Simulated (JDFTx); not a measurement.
## Geometry relaxation, with input and output: HgS (part 1 of 2)

- system: HgS (F-43m, 2 atoms in the cell)
- method: Kohn-Sham DFT of a periodic cell, PBE with D2, PseudoDojo-SR-PBE-0.5-standard, no spin polarisation (JDFTx 1.7.0 (patched build))

The structure derives from an entry of the Crystallography Open Database.

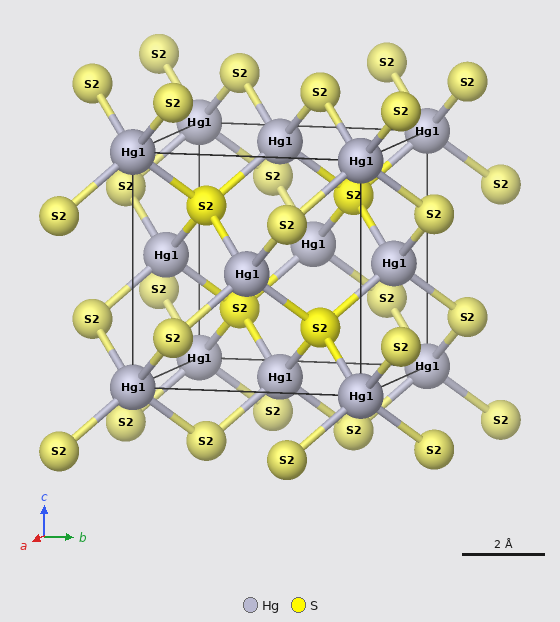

*The starting structure (ball-and-stick view of the cell 4 times as large as that of the calculation, set on its symmetry axes, seen slightly off an axis; neighbours outside the cell are drawn fainter; atoms are numbered from 1 in the order of the input).*

Near neighbours in the crystal (not all of them lie inside the picture): Hg has 4 S at 2.53 Å; S has 4 Hg at 2.53 Å.

**Input**
```
lattice Face-Centered Cubic 11.0581103635
coords-type Lattice
ion Hg     0.0000000000     0.0000000000     0.0000000000 1
ion S      0.7500000000     0.7500000000     0.7500000000 1

ion-species pseudo/Hg.upf
ion-species pseudo/S.upf
elec-cutoff 33 264
elec-ex-corr gga-PBE
van-der-waals
kpoint-folding 8 8 8
elec-smearing Fermi 0.0018374661
elec-n-bands 19
electronic-SCF nIterations 100 energyDiffThreshold 1e-09
electronic-minimize nIterations 30 energyDiffThreshold 1e-7
forces-output-coords Cartesian
lattice-minimize nIterations 40 energyDiffThreshold 1e-6

dump-name run.$VAR
dump End Ecomponents EigStats BandEigs Kpoints Forces Stress
```

Hardware: 1 thread of Arm Neoverse V1, 24 GiB of memory available, shared host.

Launched with:
```bash
jdftx -c 1 -i HgS.in -o HgS.out
```

**What the program printed**
```
*************** JDFTx 1.7.0 (patched build) ***************

Input parsed successfully to the following command list (including defaults):
[... the input with its defaults ...]

---------- Setting up symmetries ----------

Found 48 point-group symmetries of the bravais lattice
Found 24 space-group symmetries with basis
Applied RMS atom displacement 0 bohrs to make symmetries exact.

---------- Initializing the Grid ----------
R =
[            0      5.52906      5.52906  ]
[      5.52906            0      5.52906  ]
[      5.52906      5.52906            0  ]
unit cell volume = 338.051
G =
[  -0.568197   0.568197   0.568197  ]
[   0.568197  -0.568197   0.568197  ]
[   0.568197   0.568197  -0.568197  ]
Minimum fftbox size, Smin = [  60  60  60  ]
Chosen fftbox size, S = [  60  60  60  ]

---------- Initializing tighter grid for wavefunction operations ----------
R =
[            0      5.52906      5.52906  ]
[      5.52906            0      5.52906  ]
[      5.52906      5.52906            0  ]
unit cell volume = 338.051
G =
[  -0.568197   0.568197   0.568197  ]
[   0.568197  -0.568197   0.568197  ]
[   0.568197   0.568197  -0.568197  ]
Minimum fftbox size, Smin = [  44  44  44  ]
Chosen fftbox size, S = [  48  48  48  ]

---------- Exchange Correlation functional ----------
Initalized PBE GGA exchange.
Initalized PBE GGA correlation.

---------- Setting up pseudopotentials ----------
Width of ionic core gaussian charges (only for fluid interactions / plotting) set to 0

Reading pseudopotential file 'pseudo/Hg.upf':
  'Hg' pseudopotential, 'PBE' functional
  Generated using ONCVPSP code by D. R. Hamann
  20 valence electrons, 4 orbitals, 7 projectors, 1001 radial grid points, with lMax = 3
    5S    l: 0   occupation:  2.0   eigenvalue: -4.343127
    5P    l: 1   occupation:  6.0   eigenvalue: -2.444413
    5D    l: 2   occupation: 10.0   eigenvalue: -0.362364
    6S    l: 0   occupation:  2.0   eigenvalue: -0.250516
  Core radius for overlap checks: 1.57 bohrs.

Reading pseudopotential file 'pseudo/S.upf':
  'S' pseudopotential, 'PBE' functional
  Generated using ONCVPSP code by D. R. Hamann
  6 valence electrons, 2 orbitals, 6 projectors, 1001 radial grid points, with lMax = 2
    3S    l: 0   occupation:  2.0   eigenvalue: -0.634163
    3P    l: 1   occupation:  4.0   eigenvalue: -0.257567
  Core radius for overlap checks: 1.43 bohrs.

Initialized 2 species with 2 total atoms.

Folded 1 k-points by 8x8x8 to 512 k-points.

---------- Setting up k-points, bands, fillings ----------
Adding inversion symmetry to k-mesh for non-inversion-symmetric unit cell.
Reduced to 29 k-points under symmetry.
Computing the number of bands and number of electrons
Calculating initial fillings.
nElectrons:  26.000000   nBands: 19   nStates: 29

----- Setting up reduced wavefunction bases (one per k-point) -----
average nbasis = 3060.998 , ideal nbasis = 3060.890

Initializing DFT-D2 calculator:
	Hg:  C6:  815.23 Eh-a0^6  R0: 3.326 a0 (WARNING: beyond Grimme's data set)
	 S:  C6:   96.61 Eh-a0^6  R0: 3.180 a0

---------- Setting up ewald sum ----------
Optimum gaussian width for ewald sums = 2.511201 bohr.
Real space sum over 1331 unit cells with max indices [  5  5  5  ]
Reciprocal space sum over 2197 terms with max indices [  6  6  6  ]

---------- Allocating electronic variables ----------
Initializing wave functions:  linear combination of atomic orbitals
Note: number of bands (19) exceeds available atomic orbitals (14)
Hg pseudo-atom occupations:   s ( 2 2 )  p ( 6 )  d ( 10 )
S pseudo-atom occupations:   s ( 2 )  p ( 4 )
	FillingsUpdate:  mu: +0.372935309  nElectrons: 26.000000
LCAOMinimize: Iter:   0  F: -166.2859446673021466  |grad|_K:  3.222e-03  alpha:  1.000e+00
	FillingsUpdate:  mu: +0.333207996  nElectrons: 26.000000
LCAOMinimize: Iter:   1  F: -166.3151946738851450  |grad|_K:  5.571e-05  alpha:  5.376e-01  linmin:  1.370e-01  cgtest: -3.775e-01
	FillingsUpdate:  mu: +0.332850932  nElectrons: 26.000000
[... 4 lines of inner loops ...]
LCAOMinimize: Iter:   4  F: -166.3152076126606573  |grad|_K:  2.651e-07  alpha:  8.738e-01  linmin: -3.831e-04  cgtest:  2.186e-04
	FillingsUpdate:  mu: +0.333132978  nElectrons: 26.000000
LCAOMinimize: Iter:   5  F: -166.3152076129819079  |grad|_K:  1.377e-08  alpha:  8.693e-01  linmin: -4.149e-03  cgtest:  2.209e-02
LCAOMinimize: Converged (|Delta F|<1.000000e-06 for 2 iters).

--------- Lattice Minimization ---------

-------- Electronic minimization -----------
Will mix electronic density at each iteration.
	FillingsUpdate:  mu: +0.333132978  nElectrons: 26.000000
	FillingsUpdate:  mu: +0.326574081  nElectrons: 26.000000
SCF: Cycle:  0   F: -166.385004365113105   dF: -6.980e-02   |Residual|: 9.192e-02   |deigs|: 1.109e-01
	FillingsUpdate:  mu: +0.311991512  nElectrons: 26.000000
SCF: Cycle:  1   F: -166.397733875170417   dF: -1.273e-02   |Residual|: 3.209e-02   |deigs|: 1.233e-02
	FillingsUpdate:  mu: +0.307559544  nElectrons: 26.000000
SCF: Cycle:  2   F: -166.398392673436149   dF: -6.588e-04   |Residual|: 9.417e-03   |deigs|: 2.864e-03
	FillingsUpdate:  mu: +0.308038372  nElectrons: 26.000000
SCF: Cycle:  3   F: -166.398410901600187   dF: -1.823e-05   |Residual|: 2.969e-03   |deigs|: 8.834e-04
	FillingsUpdate:  mu: +0.308484574  nElectrons: 26.000000
SCF: Cycle:  4   F: -166.398414452255253   dF: -3.551e-06   |Residual|: 6.193e-04   |deigs|: 6.045e-04
	FillingsUpdate:  mu: +0.308569289  nElectrons: 26.000000
SCF: Cycle:  5   F: -166.398415108620469   dF: -6.564e-07   |Residual|: 3.213e-04   |deigs|: 1.825e-04
	FillingsUpdate:  mu: +0.308615934  nElectrons: 26.000000
SCF: Cycle:  6   F: -166.398415321975591   dF: -2.134e-07   |Residual|: 6.575e-05   |deigs|: 1.346e-04
	FillingsUpdate:  mu: +0.308611760  nElectrons: 26.000000
SCF: Cycle:  7   F: -166.398415390482228   dF: -6.851e-08   |Residual|: 3.110e-05   |deigs|: 1.353e-04
	FillingsUpdate:  mu: +0.308613761  nElectrons: 26.000000
SCF: Cycle:  8   F: -166.398415414509174   dF: -2.403e-08   |Residual|: 1.739e-05   |deigs|: 1.207e-04
	FillingsUpdate:  mu: +0.308615332  nElectrons: 26.000000
SCF: Cycle:  9   F: -166.398415425556180   dF: -1.105e-08   |Residual|: 1.379e-05   |deigs|: 3.353e-04
	FillingsUpdate:  mu: +0.308615165  nElectrons: 26.000000
SCF: Cycle: 10   F: -166.398415429248388   dF: -3.692e-09   |Residual|: 1.856e-05   |deigs|: 1.463e-04
	FillingsUpdate:  mu: +0.308616724  nElectrons: 26.000000
SCF: Cycle: 11   F: -166.398415431249191   dF: -2.001e-09   |Residual|: 6.967e-06   |deigs|: 1.080e-04
	FillingsUpdate:  mu: +0.308616305  nElectrons: 26.000000
SCF: Cycle: 12   F: -166.398415431886406   dF: -6.372e-10   |Residual|: 8.484e-06   |deigs|: 8.837e-05
	FillingsUpdate:  mu: +0.308616190  nElectrons: 26.000000
SCF: Cycle: 13   F: -166.398415432177785   dF: -2.914e-10   |Residual|: 8.257e-06   |deigs|: 4.099e-04
SCF: Converged (|Delta E|<1.000000e-09 for 2 iters).

Setting wave functions to eigenvectors of Hamiltonian
# Lattice vectors:
R =
[            0      5.52906      5.52906  ]
[      5.52906            0      5.52906  ]
[      5.52906      5.52906            0  ]
unit cell volume = 338.051

# Strain tensor in Cartesian coordinates:
[            0            0            0  ]
[            0            0            0  ]
[            0            0            0  ]

# Stress tensor in Cartesian coordinates [Eh/a0^3]:
[  5.97574e-06            0            0  ]
[            0  5.97574e-06            0  ]
[            0            0  5.97574e-06  ]

# Ionic positions in lattice coordinates:
ion Hg   0.000000000000000   0.000000000000000   0.000000000000000 1
ion S   0.750000000000000   0.750000000000000   0.750000000000000 1

# Forces in Cartesian coordinates:
force Hg  -0.000000000000000  -0.000000000000000   0.000000000000000 1
force S   0.000000000000000   0.000000000000000  -0.000000000000000 1

# Energy components:
   Eewald =      -99.0885614758296498
       EH =       52.9584542467338153
     Eloc =     -159.9495892783584452
      Enl =        7.6256497035244095
     EvdW =       -0.0276828286329501
      Exc =      -30.7571092497415322
 Exc_core =       11.2619870015185040
       KE =       51.5784591989049659
-------------------------------------
     Etot =     -166.3983926818809209
       TS =        0.0000227502968736
-------------------------------------
        F =     -166.3984154321777851

LatticeMinimize: Iter:   0  F: -166.398415432177785  |grad|_K:  5.023e-04

#--- Lowdin population analysis ---
# oxidation-state Hg +1.128
# oxidation-state S -0.914

-------- Electronic minimization -----------
Will mix electronic density at each iteration.
	FillingsUpdate:  mu: +0.308616190  nElectrons: 26.000000
	FillingsUpdate:  mu: +0.308689176  nElectrons: 26.000000
SCF: Cycle:  0   F: -166.398415684078316   dF: -9.043e-10   |Residual|: 2.327e-05   |deigs|: 2.440e-04
	FillingsUpdate:  mu: +0.308691510  nElectrons: 26.000000
SCF: Cycle:  1   F: -166.398415686108109   dF: -2.030e-09   |Residual|: 1.602e-05   |deigs|: 1.979e-04
	FillingsUpdate:  mu: +0.308693455  nElectrons: 26.000000
SCF: Cycle:  2   F: -166.398415686390223   dF: -2.821e-10   |Residual|: 1.454e-05   |deigs|: 9.600e-05
	FillingsUpdate:  mu: +0.308692623  nElectrons: 26.000000
SCF: Cycle:  3   F: -166.398415686792987   dF: -4.028e-10   |Residual|: 3.383e-06   |deigs|: 5.854e-05
SCF: Converged (|Delta E|<1.000000e-09 for 2 iters).

Setting wave functions to eigenvectors of Hamiltonian
LatticeMinimize: 	Wolfe criterion not satisfied: alpha: 1  (E-E0)/|gdotd0|: -1.00926  gdotd/gdotd0: 0.989846 (taking cubic step)

-------- Electronic minimization -----------
Will mix electronic density at each iteration.
	FillingsUpdate:  mu: +0.308692623  nElectrons: 26.000000
	FillingsUpdate:  mu: +0.308835910  nElectrons: 26.000000
SCF: Cycle:  0   F: -166.398416143198887   dF: +4.125e-09   |Residual|: 8.846e-05   |deigs|: 4.122e-05
	FillingsUpdate:  mu: +0.308842302  nElectrons: 26.000000
SCF: Cycle:  1   F: -166.398416162207837   dF: -1.901e-08   |Residual|: 1.652e-05   |deigs|: 4.421e-05
	FillingsUpdate:  mu: +0.308843973  nElectrons: 26.000000
SCF: Cycle:  2   F: -166.398416163291614   dF: -1.084e-09   |Residual|: 8.803e-06   |deigs|: 2.863e-05
	FillingsUpdate:  mu: +0.308843724  nElectrons: 26.000000
SCF: Cycle:  3   F: -166.398416163341238   dF: -4.962e-11   |Residual|: 1.956e-06   |deigs|: 2.200e-05
	FillingsUpdate:  mu: +0.308843746  nElectrons: 26.000000
SCF: Cycle:  4   F: -166.398416163352806   dF: -1.157e-11   |Residual|: 1.889e-06   |deigs|: 1.919e-05
SCF: Converged (|Delta E|<1.000000e-09 for 2 iters).

Setting wave functions to eigenvectors of Hamiltonian
# Lattice vectors:
R =
[            0      5.52836      5.52836  ]
[      5.52836            0      5.52836  ]
[      5.52836      5.52836            0  ]
unit cell volume = 337.925

# Strain tensor in Cartesian coordinates:
[ -0.000124881            0            0  ]
[            0 -0.000124881            0  ]
[            0            0 -0.000124881  ]

# Stress tensor in Cartesian coordinates [Eh/a0^3]:
[  5.32692e-06            0            0  ]
[            0  5.32692e-06            0  ]
[            0            0  5.32692e-06  ]

# Ionic positions in lattice coordinates:
ion Hg   0.000000000000000   0.000000000000000   0.000000000000000 1
ion S   0.750000000000000   0.750000000000000   0.750000000000000 1

# Forces in Cartesian coordinates:
force Hg  -0.000000000000000  -0.000000000000000   0.000000000000000 1
force S  -0.000000000000000  -0.000000000000000   0.000000000000000 1

# Energy components:
   Eewald =      -99.1009372671106803
       EH =       52.9504917770202752
     Eloc =     -159.9294915012923184
      Enl =        7.6257096468664773
     EvdW =       -0.0277015398948037
      Exc =      -30.7572909695394472
 Exc_core =       11.2619870015054566
       KE =       51.5788394284446881
-------------------------------------
     Etot =     -166.3983934240003464
       TS =        0.0000227393524483
-------------------------------------
        F =     -166.3984161633528061

LatticeMinimize: Iter:   1  F: -166.398416163352806  |grad|_K:  4.476e-04  alpha:  3.000e+00  linmin: -1.000e+00

#--- Lowdin population analysis ---
# oxidation-state Hg +1.128
# oxidation-state S -0.914
```
